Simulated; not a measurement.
MgS

```
Mg S
1.0
     2.60165   -2.60165    0.00000
     2.60165    2.60165    0.00000
     0.00000    0.00000    5.25533
Mg S
2 2
Direct
  0.00000 0.00000 0.00000
  0.50000 0.50000 0.50000
  0.50000 0.50000 0.00000
  0.00000 0.00000 0.50000
```

Space group I4/mmm; changed on purpose from its base cell (zz strain of +1 %, PAW files).

These are results of an electronic-structure code, DFT, PBE, PAW with the program's default frozen-core files, scalar-relativistic, not measurements.

Core electrons are frozen (PAW), and the valence fields are smoothed inside the atomic spheres.

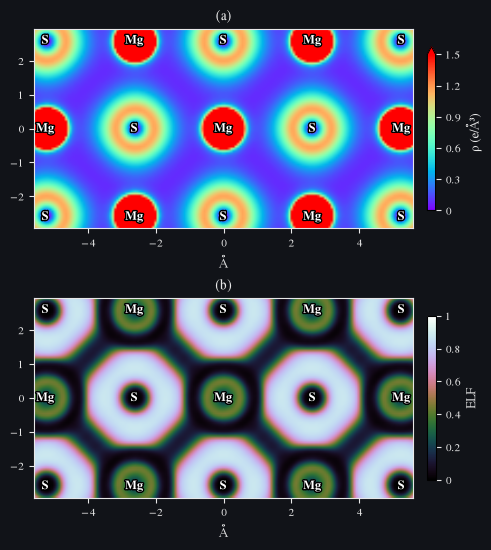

Figure 1. (a) valence pseudo-density; (b) ELF on the (110) plane of the conventional cell.

**Interpret the plot.**

Atoms in the plane: Mg and S. Mg–S (2.60 Å): ρ is about 0.27 e/Å³ halfway; the ELF peaks at about 0.90 in the valence shell of S, 0.9 Å from its nucleus, and falls to about 0.05 next to Mg; a closed-shell, largely ionic contact. Between the atoms the lowest density in this plane is 0.08 e/Å³.

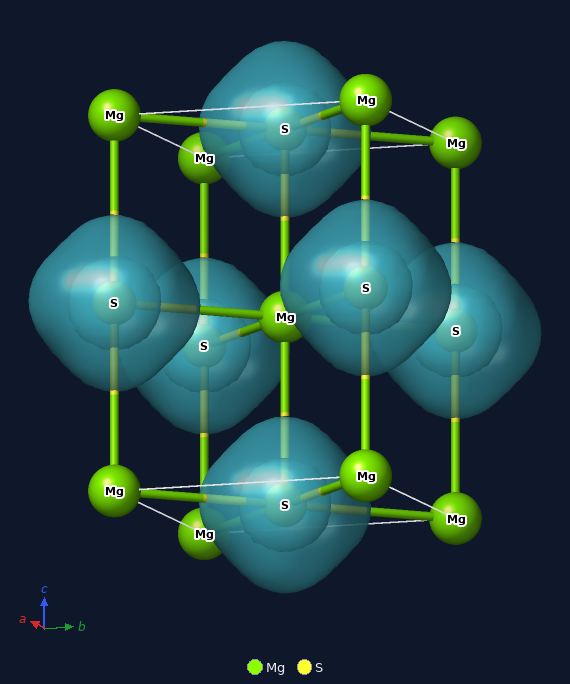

Figure 2. Isosurface of the ELF at 0.8 (cyan), seen at an oblique angle. Only the valence region is drawn (cores and ρ < 0.01 e/Å³ removed). Sticks mark near contacts.

**Identify the bonds, lone pairs and shells in this picture.**

At this value the surface marks out two regions wrapped around S (the valence shell of each), counted in one cell of 4 atoms. Any copies at cell faces, edges or corners count once.

**Metal or insulator at this level of theory?**

It is gapped, with a Kohn–Sham gap of 2.7 eV at the computed k-points, an upper bound to the gap of this method.

Cost: the run behind this (2 atoms in its input) needed 3 s on one thread of Arm Neoverse V1, with a peak memory of 0.31 GiB. The command was `dft run input.yaml --threads 1 --pin off --max-ram 3072MiB --backend cpu --events-out ev --progress --plain --runs-dir out`. The host was shared with other jobs. The program was a development build.
